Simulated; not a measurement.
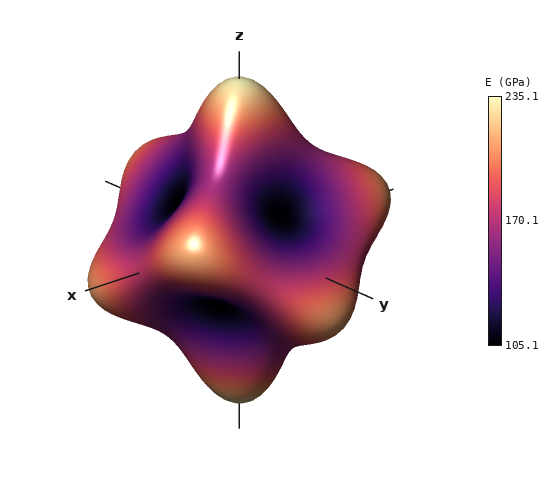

**Figure.** Young's modulus as a surface whose radius and colour give its value in each direction for Al₃Cu₂, space group P-3m1 (No. 164).

Over all directions E runs from 105 to 235 GPa, a ratio of 2.2. E is 179 GPa along x, 179 GPa along y and 235 GPa along z, and 164 GPa along the body diagonal x + y + z. The Hill averages are K = 120 GPa and G = 65 GPa with the ions clamped, Poisson's ratio 0.27; K/G = 1.85.

Calculation: elastic stress-strain coefficients at zero temperature from small strains of the given cell, Voigt order xx yy zz yz xz xy, Cartesian axes of the cell vectors; plane waves with PAW datasets, Γ-centred k mesh. Level: LDA, no spin polarisation.

wave cutoff 420 eV; k mesh 12×12×8; occupations Fermi–Dirac; smearing width 0.15 eV; ions clamped; strain amplitude 0.005.

Starting cell:
```yaml
crystal:
  lattice:
    - [4.05811, 0.00000, 0.00000]
    - [-2.02906, 3.51443, 0.00000]
    - [0.00000, 0.00000, 4.93516]
  atoms:
    - { symbol: Al, position: [0.00000, 0.00000, 0.00000] }
    - { symbol: Al, position: [0.33333, 0.66667, 0.35108] }
    - { symbol: Al, position: [0.66667, 0.33333, 0.64892] }
    - { symbol: Cu, position: [0.33333, 0.66667, 0.84202] }
    - { symbol: Cu, position: [0.66667, 0.33333, 0.15798] }
```

Note: metal sensitive to the k mesh.

Cost: a run of the LDA elastic-constant calculation behind this (5 atoms in its input) took 2.7 min (wall time) on one thread of Arm Neoverse V2, with a peak memory of 0.79 GiB. The command was `dft run input.yaml --threads 1 --pin off --max-ram 3072MiB --backend cpu --events-out ev --progress --plain --runs-dir out`. The host was shared, and the program was a development build.
